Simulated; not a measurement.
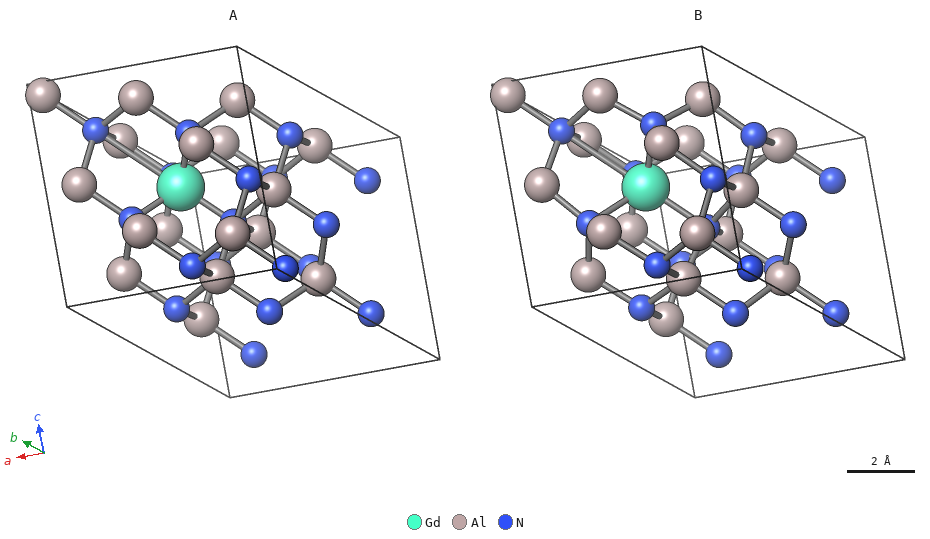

Two geometries of a defect cell of composition GdAl17N18, drawn at one scale. One is the start of a relaxation, the other its converged end. Style: ball-and-stick. Shown: the cell of the calculation (origin shifted), from a free direction.

These are results of DFT PBEsol, scalar-relativistic, plane waves, PAW, not measurements. Settings: plane-wave cutoff 420 eV; k-point mesh 2 × 2 × 2; occupations gaussian; smearing width 0.02 eV; mesh shifted by (0.5, 0.5, 0.5); collinear spin; atoms relaxed in a fixed cell; force threshold 0.03 eV/Å; at most 40 steps.

Q: Which geometry has the lower energy?

A: Structure B is the relaxed one. An N atom moves most: 0.31 Å along [−1 −1 −1]. Largest moves by element: N 0.31 Å, Al 0.08 Å. Gd stays in place. The cell stays as it was. Near-neighbour distances that change, for instance: Gd–N 1.904 → 2.208 Å, Gd–N 1.892 → 2.156 Å, Al–Gd 3.073 → 3.147 Å, Al–N 1.904 → 1.852 Å. Bond angles that change, for instance: Gd–N–Al 110.8° → 103.5°, N–Al–N 110.8° → 103.7°, Gd–N–Al 108.1° → 101.1°. After 4 accepted moves (5 points after the start) the energy has fallen by 4.074 eV per cell of the calculation. Largest force component: 8 eV/Å at the start, 0.015 eV/Å at the end. The line search rejected the trial step at point 2 of the run, counted from 0.

Limits of the set-up: the periodic images lie only 7.3 Å apart, so the values are limited by the cell's size.

The PBEsol relaxation behind this (36 atoms in its input) took 37 s of wall time on 8 threads of Arm Neoverse V1, with a peak memory of 1 GiB. The command was `dft run input.yaml --threads 8 --pin off --max-ram 16384MiB --backend cpu --events-out ev --progress --plain --runs-dir out`. The host was shared with other jobs. The program was a development build.
